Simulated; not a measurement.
HgTe

Input file:

```
crystal:
  lattice:
    - [2.9995453784, -3.0001352822, 0.0]
    - [2.9995453784, 3.0001352822, 0.0]
    - [0.0, 0.0, 6.0086701413]
  atoms:
    - { symbol: Hg, position: [0.2164864046, 0.7835135954, 0.75] }
    - { symbol: Hg, position: [0.7835135954, 0.2164864046, 0.25] }
    - { symbol: Te, position: [0.7251945535, 0.2748054465, 0.75] }
    - { symbol: Te, position: [0.2748054465, 0.7251945535, 0.25] }
basis:
  ecutwfc: 420
kpoints:
  mp_grid: { grid: [12, 12, 8] }
hamiltonian:
  xc: pbesol
scf:
  occupations: { method: gaussian, width: 0.15 }
output:
  forces: true
  stress: true
  eigenvalues: true
  write_density: true
  write_potential: true
  elf: true
  volumetric_format: npy
```

Run with:

```sh
dft run input.yaml --threads 2 --pin off --max-ram 5120MiB --backend cpu --events-out ev --progress --plain --runs-dir out
```

Below, planes, directions and counts refer to the conventional cell (a = 6.00 Å, b = 6.00 Å, c = 6.01 Å, α = 90.00°, β = 90.00°, γ = 90.00°).

Space group Cmcm; a cell that goes back to a database of computed crystals (as listed there, or changed since), not necessarily the ambient phase.

All numbers below come from DFT PBEsol, scalar-relativistic, plane waves, PAW.

> What will maps of the valence pseudo-density and electron localisation function show?

Hg–Te (2.95 Å): ρ at the midpoint is about 0.3 e/Å³; the ELF is about 0.40 at the midpoint and 0.25 at its lowest between the atoms (no localised pair shows between them).
Hg–Te (3.00 Å): ρ is about 0.27 e/Å³ halfway; the ELF is about 0.35 at the midpoint and 0.25 at its lowest between the atoms (no localised pair shows between them).
Hg–Te (3.05 Å): ρ is about 0.25 e/Å³ halfway; the ELF is about 0.35 at the midpoint (no localised pair shows between them).

> Metal or insulator at this level of theory?

It is gapless in this calculation (a metal or semimetal).

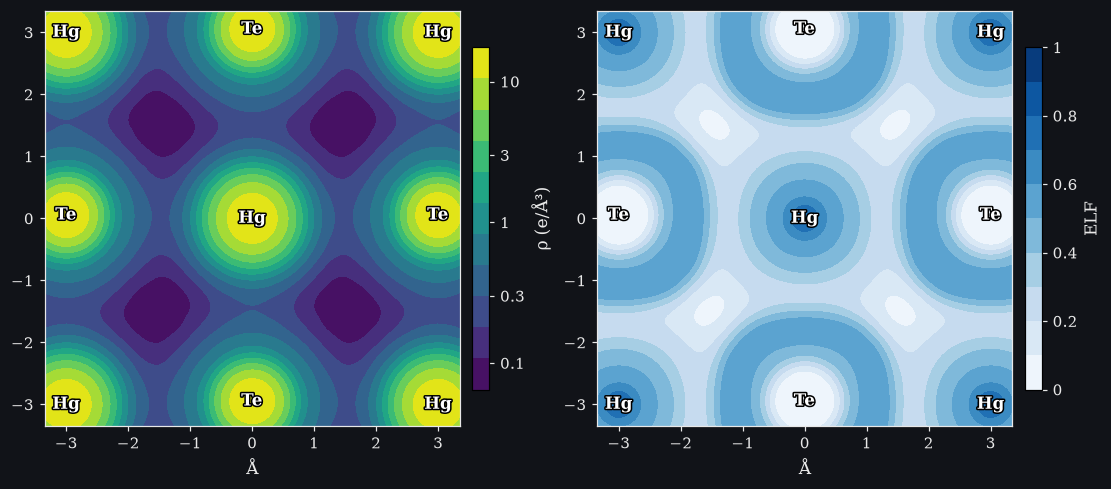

Computed valence pseudo-density and electron localisation function on the (001) plane of the conventional cell, in this order. 

The density is the valence pseudo-density of a PAW calculation; it isn't the true density close to the nuclei.

Cost: the PBEsol single point behind this (4 atoms in its input) took 14 s of wall time on 2 threads of Intel Xeon 6975P-C (Granite Rapids), with a peak memory of 0.9 GiB. The host was shared with other jobs. The program was a development build.
